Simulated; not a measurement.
# Two runs on GeSi

System: GeSi (Cm, 4 atoms in the cell).
Method of run A: DFT PBE, scalar-relativistic, plane waves, PAW, no spin polarisation.

The structure derives from a Materials Project entry. Text and figures count atoms from 1; the logs count them from 0 in places.

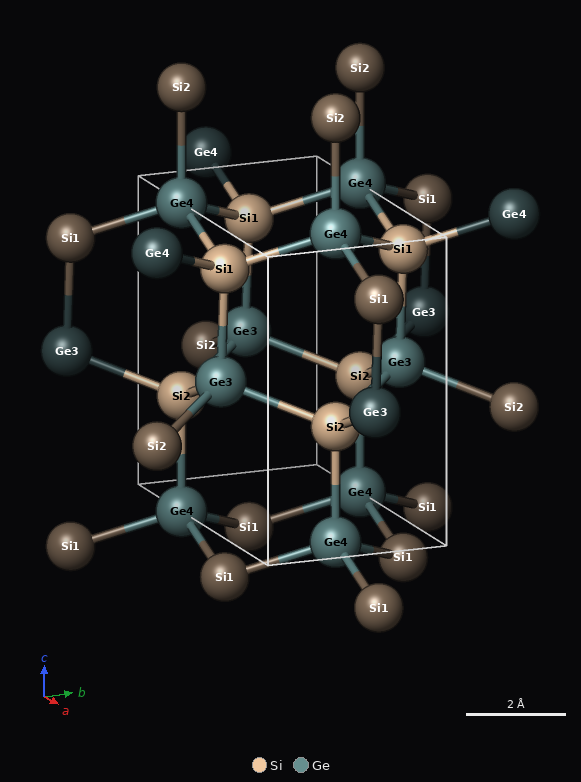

The structure (ball-and-stick view of the cell 2 times as large as that of the calculation, set on its symmetry axes, seen slightly off an axis; neighbours outside the cell are drawn fainter; atoms are numbered from 1 in the order of the input). Near neighbours in the crystal (not all of them lie inside the picture): Si has 4 Ge at 2.23 to 2.52 Å; Ge has 4 Si at 2.23 to 2.52 Å.

Input, run A:
```yaml
crystal:
  lattice:
    - [3.9429690362, 0.0, 0.0]
    - [-1.9714845181, 3.4147113517, 0.0]
    - [0.0, 0.0, 6.509993781]
  atoms:
    - { symbol: Si, position: [0.6666666667, 0.3333333333, 0.8746386442] }
    - { symbol: Si, position: [0.3333333333, 0.6666666667, 0.3746386442] }
    - { symbol: Ge, position: [0.6373816145, 0.274763229, 0.5003603558] }
    - { symbol: Ge, position: [0.3333333333, 0.6666666667, 0.0003603558] }
basis:
  ecutwfc: 420
kpoints:
  mp_grid: { grid: [12, 12, 6] }
hamiltonian:
  xc: pbe
scf:
  occupations: { method: gaussian, width: 0.03 }
output:
  forces: true
  stress: true
  eigenvalues: true
```

Command:
```bash
dft run input.yaml --threads 1 --pin off --max-ram 2560MiB --backend cpu --events-out ev --progress --plain --runs-dir out
```

Hardware: 1 thread of AMD EPYC (Zen 5), 32 GiB of memory available, shared host.

Output, shortened to warnings, some set-up lines, iterations and results (run A):
```
Basis set: ecut = 420 eV, 1761 PW (Γ), exchange–correlation on 54×54×90 points (8 copies of the dense FFT grid, shifted against one another)
Symmetry: 2 space group operations
k-points: 242 of 864 (time reversal used)
Initial density: superposition of atomic densities (neutral atoms: chi_scale 0, normalization atom), corrected by the library's trained network
[...]
SCF iter   1: F=—  HF=-9861.174815 eV  |F-HF|=—  |Δ(HF+E_count)|=         —  Δρ=1.21e-3  dr2=1.63e-3  ethr=1.77e-3  ⟨swp⟩=6.2  Hψ=26068  notcnv=0
SCF iter   2: F=—  HF=-9861.173855 eV  |F-HF|=—  |Δ(HF+E_count)|=   9.59e-4  Δρ=8.97e-4  dr2=6.58e-4  ethr=4.53e-6  ⟨swp⟩=2.0  Hψ=11688  notcnv=0
SCF iter   3: F=—  HF=-9861.173784 eV  |F-HF|=—  |Δ(HF+E_count)|=   7.11e-5  Δρ=3.47e-4  dr2=1.27e-4  ethr=1.83e-6  ⟨swp⟩=2.0  Hψ=9590  notcnv=0
SCF iter   4: F=—  HF=-9861.173814 eV  |F-HF|=—  |Δ(HF+E_count)|=   3.01e-5  Δρ=1.41e-4  dr2=1.06e-5  ethr=3.54e-7  ⟨swp⟩=2.0  Hψ=7260  notcnv=0
SCF iter   5: F=—  HF=-9861.173790 eV  |F-HF|=—  |Δ(HF+E_count)|=   2.44e-5  Δρ=4.55e-5  dr2=1.39e-6  ethr=2.96e-8  ⟨swp⟩=2.0  Hψ=9462  notcnv=0
SCF iter   6: F=-9861.173791 eV  HF=-9861.173791 eV  |F-HF|=4.37e-8  |Δ(HF+E_count)|=   1.46e-6  Δρ=9.79e-6  dr2=4.30e-8  ethr=2.78e-10  ⟨swp⟩=3.6  Hψ=24471  notcnv=0
SCF 1 converged in 6 iterations: F = -9861.173791 eV  dr2 = 4.30e-8
SCF converged after 6 iterations
Free energy (F): -9861.173791 eV
Harris-Foulkes:  -9861.173791 eV  (|F-HF|=4.37e-8)
Internal energy: -9861.173714 eV  (E = F + TS)
E sigma→0 (E₀):  -9861.173752 eV
Entropy (-TS):   -0.000078 eV (-0.019 meV/atom)
Fermi energy:    7.636147 eV
--- Per-component energies (eV) ---
  E_band       = -313.786604
  E_kinetic    = 302.274139
  E_local      = -5345.748336  (includes V_loc(G=0)·N_el)
  E_nonlocal   = 889.475797
  E_hartree    = 2347.225518
  E_xc         = -260.868983
  E_vxc        = -221.888000  (∫ρ·V_xc dr)
  E_paw        = -5065.964811  (= ΣΔE_a)
  E_vpaw       = -632.364531  (= ΣTr[D̂ρ^β])
  E_aug_tail   = 0.000696  (compensation charges beyond the density's cutoff)
  E_ewald      = -2727.567733
  E_smearing   = -0.000078  (= −TS)
  E_closure    = -0.000000  (closes the sum)
  Σ components = -9861.173791   (vs F -9861.173791, Δ=0.00e0)
--- Forces (eV/Å), atoms counted from 1 ---
  atom   1  Si     0.00000000    -0.15093142    -0.06080088
  atom   2  Si    -0.00000000    -2.65913220    -0.35985285
  atom   3  Ge     0.00000000     2.74994848     0.40577124
  atom   4  Ge    -0.00000000     0.06008584     0.01485839
  max |Σ_I F_I| component: 2.93e-5 eV/Å
--- Stress (GPa, compression-positive) ---
       -1.966785       0.000000      -0.000000
        0.000000       3.988303       2.653634
       -0.000000       2.653633       0.247162
  P = ⅓ Tr σ = 0.7562 GPa (7.562 kbar)
```

The input of run B differs as follows (lines with − go, lines with + come):
```diff
+  precision: f64
-  xc: pbe
+  xc: r2scan
+  eigensolver: { kind: davidson }
+  mixing: { algorithm: broyden, beta: 0.9, ndim: 16 }
```

What does this change do to the results?

The total energies belong to different methods, so their difference says nothing on which is more stable or more accurate. A gap of 0.07 eV opens on the mesh, where run A has none. The pressure goes from 0.76 to −1.50 GPa. The largest force goes from 2.780 to 2.849 eV/Å. The functional changes from PBE to r2SCAN. The SCF takes 7 iterations against 6. On the same kind of shared host run B took about 2.8 times as long.

Output, shortened to warnings, some set-up lines, iterations and results (run B):
```
Warning: basis.ecutwfc = 420 eV is below the records' recommended 500 eV, and the density's cutoff is lower with it unless basis.ecutrho_ratio is high enough to keep the records' density cutoff: compare with a run at a higher cutoff
Basis set: ecut = 420 eV, 1761 PW (Γ), exchange–correlation on 108×108×180 points (64 copies of the dense FFT grid, shifted against one another)
Symmetry: 2 space group operations
k-points: 242 of 864 (time reversal used)
Initial density: superposition of atomic densities (neutral atoms: chi_scale 0, normalization atom), corrected by the library's trained network
[...]
SCF iter   1: F=—  HF=-9883.532816 eV  |F-HF|=—  |Δ(HF+E_count)|=         —  Δρ=5.37e-3  dr2=2.73e-2  dr2_τ=1.45e-2  ethr=1.77e-3  ⟨swp⟩=7.2  Hψ=22159  notcnv=1
SCF iter   2: F=—  HF=-9883.565308 eV  |F-HF|=—  |Δ(HF+E_count)|=   3.25e-2  Δρ=4.62e-3  dr2=2.98e-2  dr2_τ=1.30e-4  ethr=7.57e-5  ⟨swp⟩=4.9  Hψ=19801  notcnv=0  defer=70  …
SCF iter   3: F=—  HF=-9883.547944 eV  |F-HF|=—  |Δ(HF+E_count)|=   1.74e-2  Δρ=9.92e-4  dr2=9.44e-4  dr2_τ=3.26e-6  ethr=2.60e-6  ⟨swp⟩=2.4  Hψ=25951  notcnv=0  …
SCF iter   4: F=—  HF=-9883.547435 eV  |F-HF|=—  |Δ(HF+E_count)|=   5.09e-4  Δρ=2.61e-4  dr2=3.19e-4  dr2_τ=9.44e-7  ethr=2.60e-6  ⟨swp⟩=3.7  Hψ=14343  notcnv=0  …
SCF iter   5: F=—  HF=-9883.547357 eV  |F-HF|=—  |Δ(HF+E_count)|=   7.84e-5  Δρ=8.83e-5  dr2=3.08e-5  dr2_τ=1.04e-7  ethr=8.87e-7  ⟨swp⟩=3.4  Hψ=10848  notcnv=0  …
SCF iter   6: F=—  HF=-9883.547350 eV  |F-HF|=—  |Δ(HF+E_count)|=   7.30e-6  Δρ=3.82e-5  dr2=8.21e-7  dr2_τ=1.26e-8  ethr=8.55e-8  ⟨swp⟩=3.2  Hψ=13114  notcnv=0  …
SCF iter   7: F=-9883.547349 eV  HF=-9883.547349 eV  |F-HF|=3.22e-8  |Δ(HF+E_count)|=   5.31e-7  Δρ=5.52e-6  dr2=3.51e-8  dr2_τ=9.59e-10  ethr=2.28e-9  ⟨swp⟩=3.9  Hψ=14245  …
SCF 1 converged in 7 iterations: F = -9883.547349 eV  dr2 = 3.51e-8
  Residual-converged pass: ⟨swp⟩=3.8  Hψ=13512  notcnv=0  max |occ|·‖R‖ = 6.6e-6 eV (tolerance 6.7e-6 eV)  dr2=3.80e-8  dr2_τ=1.01e-9  dr2_onsite=1.25e-8  max |Δocc| = 1.5e-9
SCF converged after 7 iterations
Stability not checked: this state was not tested for a lower state beside it, because the mixer in use, unlike msr1, does not test its closes by its own steps (another_mixer; see scf.mixing.algorithm and scf.lower_state_search)
Free energy (F): -9883.547349 eV
Harris-Foulkes:  -9883.547349 eV  (|F-HF|=3.22e-8)
Internal energy: -9883.547329 eV  (E = F + TS)
E sigma→0 (E₀):  -9883.547339 eV
Entropy (-TS):   -0.000020 eV (-0.005 meV/atom)
Fermi energy:    7.693709 eV
--- Per-component energies (eV) ---
  E_band       = -333.864258
  E_kinetic    = 301.577093
  E_local      = -5348.481512  (includes V_loc(G=0)·N_el)
  E_nonlocal   = 889.621122
  E_hartree    = 2351.538897
  E_xc         = -240.609113
  E_vxc        = -234.501529  (∫ρ·V_xc dr)
  E_paw        = -5107.302383  (= ΣΔE_a)
  E_vpaw       = -656.655899  (= ΣTr[D̂ρ^β])
  E_aug_tail   = 0.000697  (compensation charges beyond the density's cutoff)
  E_vtau       = 11.502631  (kinetic-family band-sum trace: ∫τ·v_τ [+ j·A + Jᵃ·Aᵃ] dr)
  E_ewald      = -2727.567733
  E_core_change = -2.324397  (= ΣΔE_core)
  E_smearing   = -0.000020  (= −TS)
  E_closure    = 0.000000  (closes the sum)
  Σ components = -9883.547349   (vs F -9883.547349, Δ=0.00e0)
--- Forces (eV/Å), atoms counted from 1 ---
  atom   1  Si     0.00000000    -0.17729500    -0.05718668
  atom   2  Si    -0.00000000    -2.70454500    -0.36197326
  atom   3  Ge     0.00000000     2.81986741     0.40676073
  atom   4  Ge    -0.00000000     0.06196436     0.01243790
  max |Σ_I F_I| component: 3.87e-5 eV/Å
--- Stress (GPa, compression-positive) ---
       -4.111289       0.000000      -0.000000
        0.000000       1.539269       2.570915
       -0.000000       2.570917      -1.917499
  P = ⅓ Tr σ = -1.4965 GPa (-14.965 kbar)
```

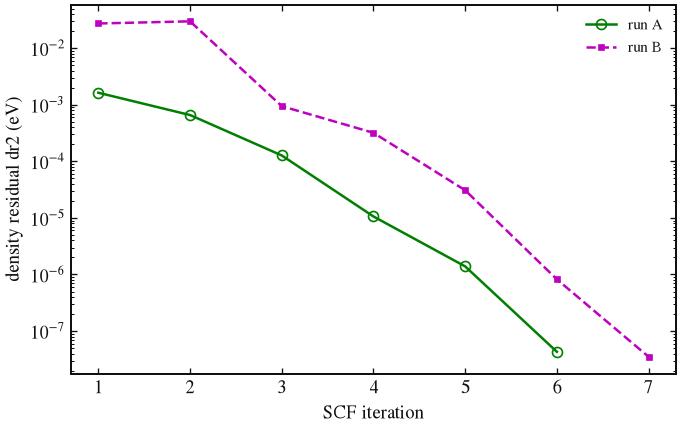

Convergence of the two runs: density residual dr2 against the SCF iteration. Run A takes 6 iterations in all, and run B takes 7.

The two runs side by side:

| quantity | run A | run B |
| --- | --- | --- |
| outcome | converged | converged |
| free energy per atom (eV) | −2465.2934 | −2470.8868 |
| gap on the mesh (eV) | 0.00 | 0.07 |
| pressure (GPa) | 0.76 | −1.50 |
| largest force (eV/Å) | 2.780 | 2.849 |
| SCF iterations | 6 | 7 |
| irreducible k-points | 242 | 242 |
| plane waves at Γ | 1761 | 1761 |
| wall time (shared host) | 11 s | 31 s |

For run B: These settings are looser than, or depart from, a standard set-up, so the numbers are not reference values for this system. Warnings: the cutoff is below the recommended one.
